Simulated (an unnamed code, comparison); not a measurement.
System: FeB₄ (orthorhombic Pnnm), space group Pnnm (No. 58).

Computed with the unnamed code: density functional and related methods for the ideal system with static nuclei, beside a published experiment.

The measurement: single crystal X-ray diffraction; high-pressure synthesised crystal, quenched.

Settings: LDA: 420 eV, k mesh 8×8×12, own relaxed cell; PBEsol: 420 eV, k mesh 8×8×12, own relaxed cell; r2SCAN: 500 eV, k mesh 8×8×12, own relaxed cell.

What does the calculation give for the lattice constant c (Pnnm, standard setting) by several levels of theory beside the measured value? The cases: LDA; PBEsol; r2SCAN.

The measured value is 2.9991 ± 0.0002 Å. Nearest: r2SCAN. From nearest to farthest: r2SCAN 3.001 (+0.1 %); PBEsol 2.990 (−0.3 %); LDA 2.965 (−1.1 %) (values in Å). The measurement lies within the span of the levels.

| source | lattice constant (Å) |
| --- | --- |
| LDA | 2.965 |
| PBEsol | 2.990 |
| r2SCAN | 3.001 |
| measured | 2.999 |

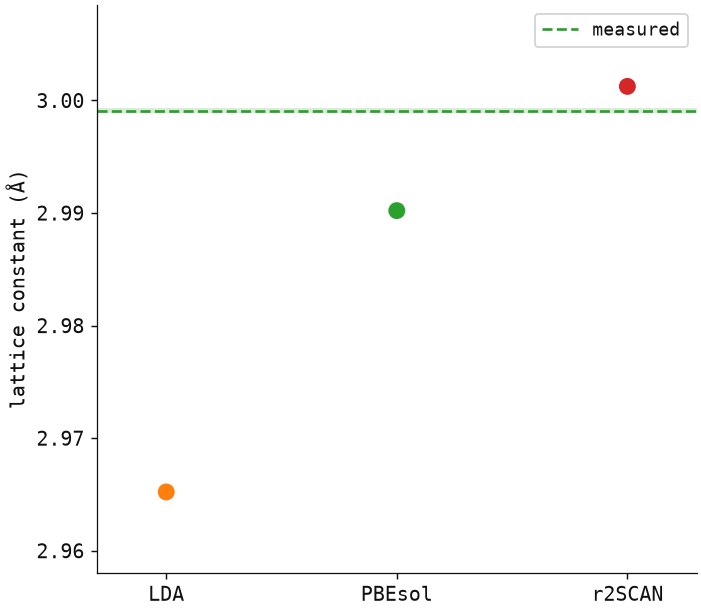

Note: about the measurement and the calculation: same quantity in the same Pnnm setting; measured cell against static nuclei.

Notes kept with the whole set of runs made for this paper; some concern runs or levels that aren't shown here:
- Plain PBE (with or without D3, U or spin-orbit coupling) is not among the levels shown.

Cost: 8 of the runs behind this (unnamed code; inputs of 10 atoms) needed 2.2 s to 3.3 min of wall time each (median 32 s), on 2 to 4 threads of various AMD EPYC and Intel Xeon processors. Among them: r2SCAN single point, 2.2 s on 4 threads; LDA cell relaxation (2 runs), 32 s to 3.3 min each on 2 threads. Each time covers all that its run computed. The hosts were shared with other jobs. The unnamed code was a development build.
